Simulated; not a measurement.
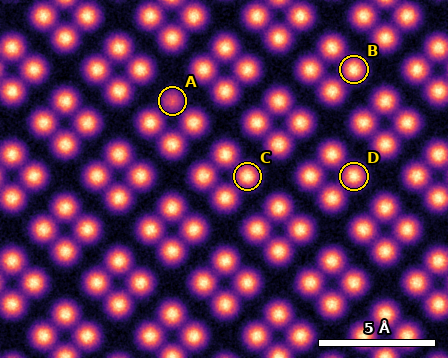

HAADF-like image of Si (Ia-3, No. 206) along [001]. Simulated incoherent Z contrast: every atom adds Z^1.6 spread by a probe of 0.69 Å full width; channelling and multiple scattering are left out. The display is stretched by a gamma of 0.65; percentages refer to the linear signal. Shot noise was added.

The sample is 2 repeats (13.2 Å) thick. One point defect was put into the perfect crystal, without relaxing the atoms around it. Brightness is counted from the darkest point of the image. Host structure: the geometry relaxed with DFT PBEsol, scalar-relativistic, plane waves, PAW.

**Which ringed column holds the defect, and does it scatter more or less than its equals?**

A; it scatters less. The column holds 2 atoms (Si) through the sample, and one Si atom is missing, so its peak drops to about 50 % of that of its equals.

Timing: the PBEsol cell relaxation behind this (8 atoms in its input) took 16 s (wall time) on one thread (processor not recorded). The program was a development build.
